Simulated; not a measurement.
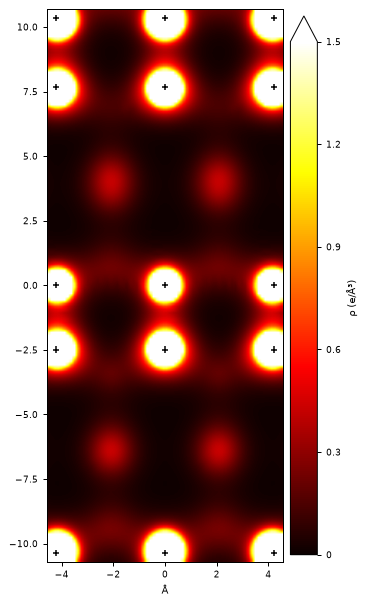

The valence pseudo-density on a plane through atoms (crosses mark nuclei in the plane).

These are results of DFT r2SCAN, scalar-relativistic, plane waves, PAW, not measurements.

Candidates:
A. NaIO3, a = 3.91 Å, b = 8.22 Å, c = 5.69 Å, α = 90.00°, β = 90.00°, γ = 90.00°. Space group Cmmm; spin-polarised.
B. InGaAs2, a = 4.23 Å, b = 4.23 Å, c = 20.70 Å, α = 90.00°, β = 90.00°, γ = 120.00°. Space group R3m; a structure from a database of computed crystals, not necessarily the ambient phase; computed pressure about −2 GPa in this cell.
C. BiClO, a = 3.89 Å, b = 3.89 Å, c = 7.58 Å, α = 90.00°, β = 90.00°, γ = 90.00°. Space group P4/nmm; a structure from a database of computed crystals, not necessarily the ambient phase; started from the database_129 prototype, which need not be the ambient phase.

Which candidate gave the map?

Answer. Candidate B: InGaAs2 on the (010) plane of the conventional cell, which holds In, Ga and As. Ga–As (2.49 Å): ρ is about 0.47 e/Å³ halfway. In–As (2.68 Å): the density is about 0.39 e/Å³ at the midpoint.

Wall-clock times: r2SCAN single point (4 atoms), 2.3 min; r2SCAN cell relaxation (2 runs, 5 to 6 atoms), 2.7 to 3.9 min each. They ran on one thread of various AMD EPYC and Intel Xeon processors. Each time covers all that its run computed. The hosts were shared, and the program was a development build.
